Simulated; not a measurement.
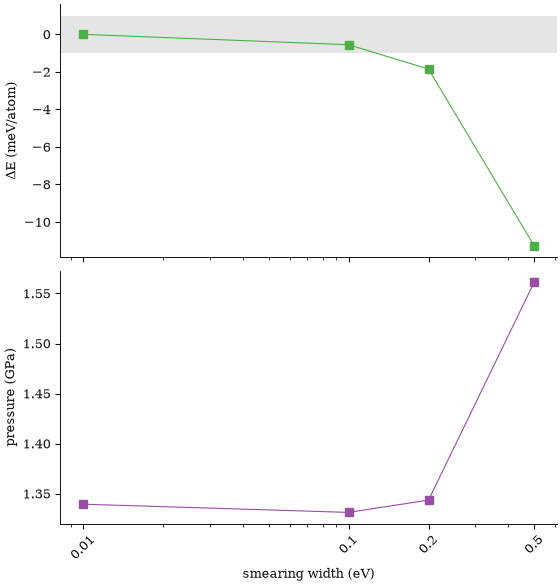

One cell, run at 4 values of the smearing width.
System: MoP2 (Cmc2_1, 6 atoms in the cell).
Method: DFT PBE, scalar-relativistic, plane waves, PAW; cutoff 420 eV, 12×12×8 k-mesh, Gaussian smearing.
ΔE is the free energy less its value at the smallest setting, 0.01 eV.
Dashed lines or grey bands mark the tolerance: 1 meV/atom.
The atoms sit off their equilibrium sites.

> What is enough for the free energy to 1 meV/atom?

The free energy is within 1 meV/atom of the smallest setting's value from 0.1 eV down. It is off by −11 meV/atom at 0.5 eV and −1.8 meV/atom at 0.2 eV. The free energy falls with the width because it holds the −TS term of the fractional occupations.

> How does the pressure behave (tolerance 0.1 GPa)?

The pressure is within 0.1 GPa of the smallest setting's value from 0.2 eV down. It is 1.56 GPa at 0.5 eV and 1.34 GPa at 0.01 eV.

Time and hardware: 4 timed runs behind this (PBE single point; inputs of 6 atoms) needed 38 to 51 s of wall time each, on one thread of Intel Xeon at 2.7 GHz. The hosts were shared, so the times are rough. The program was a development build.
